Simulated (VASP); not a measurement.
GeSe

Input

```
SYSTEM = GeSe
ALGO     = Fast           ! electronic algorithm
EDIFF    = 1E-6           ! SCF threshold, eV
ENCUT    = 520            ! plane-wave cutoff, eV
GGA      = PE             ! functional
ISIF     = 2              ! what is computed and relaxed
ISMEAR   = 0              ! smearing method
LASPH    = .True.         ! aspherical terms in the spheres
LCHARG   = .True.         ! write CHGCAR
LELF     = .True.         ! ELF
LREAL    = .False.        ! projectors in reciprocal space
LVHAR    = .True.       
LWAVE    = .False.        ! write WAVECAR
NBANDS   = 17             ! bands
NELM     = 100            ! most SCF steps
PREC     = Accurate       ! precision mode
SIGMA    = 0.1            ! smearing width, eV
```

Launched as:

```sh
cat potpaw_PBE.64/Ge_d/POTCAR potpaw_PBE.64/Se/POTCAR > POTCAR
mpirun -np 1 vasp_std > vasp.out
```

Below, planes, directions and counts refer to the conventional cell (a = 6.60 Å, b = 3.86 Å, c = 3.87 Å, α = 90.00°, β = 122.54°, γ = 90.00°).

Space group C2; a structure from a database of computed crystals, not necessarily the ambient phase; changed on purpose from its base cell (strained and moved within a subgroup); computed pressure about 7 GPa in this cell.

Theory: Kohn-Sham DFT of a periodic cell, PBE, VASP PAW PBE potentials, recommended in VASP 6.6.1.

In a PAW calculation such maps are meaningful between the atoms, not at the nuclei.

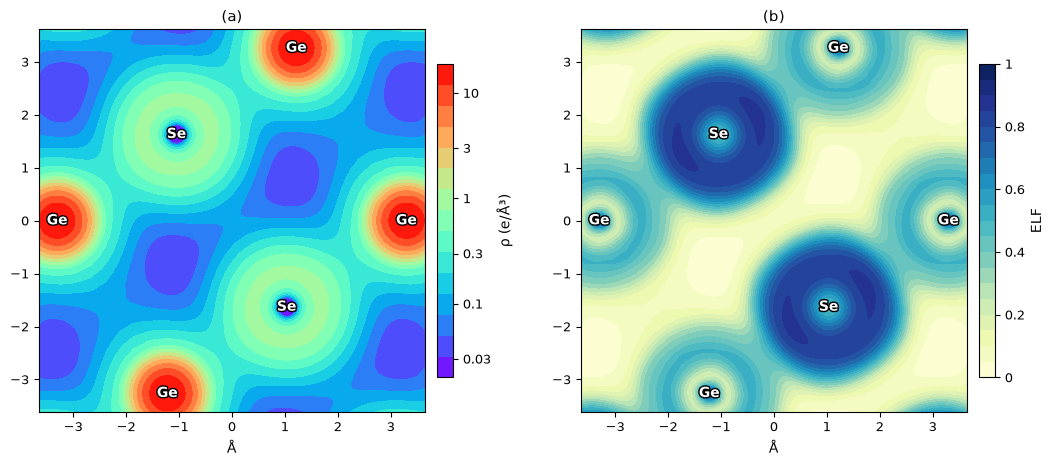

Figure 1. (a) valence pseudo-density; (b) electron localisation function on the (010) plane of the conventional cell.

> Read the bonding off the picture.

- Atoms in the plane: Ge and Se.
- Ge–Se (2.79 Å): ρ at the midpoint is about 0.29 e/Å³; the ELF is about 0.50 at the midpoint.
- Between the atoms the lowest density in this plane is 0.03 e/Å³.

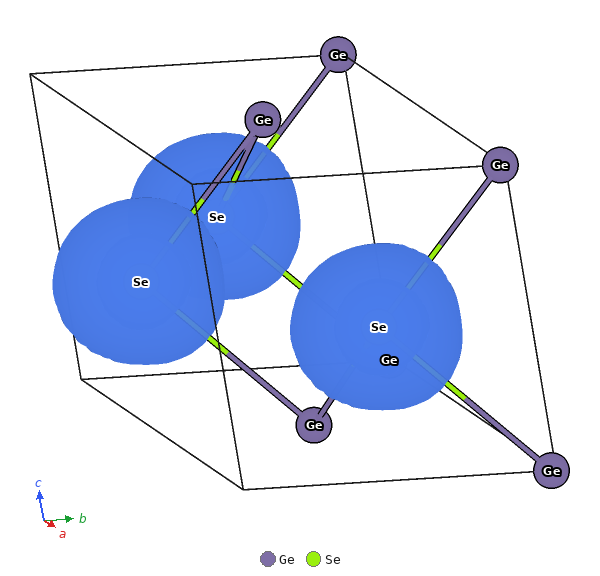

Figure 2. Isosurface of the electron localisation function at 0.8 (blue), seen slightly off an axis. Only the valence region is drawn (cores and ρ < 0.01 e/Å³ removed). Sticks mark near contacts.

> What do the ELF domains correspond to?

At this value the surface marks out two regions wrapped around Se (the valence shell of each), counted in one cell of 4 atoms. Regions shared between cells count once.


Ge–Se (2.65 Å): the ELF is about 0.60 at the midpoint and 0.45 at its lowest between the atoms.

The PBE single point behind this (2 atoms in its input) needed 2.7 min of wall time on one MPI rank of AMD EPYC 9R45 (Zen 5). The host was shared with other jobs, which can slow a run.
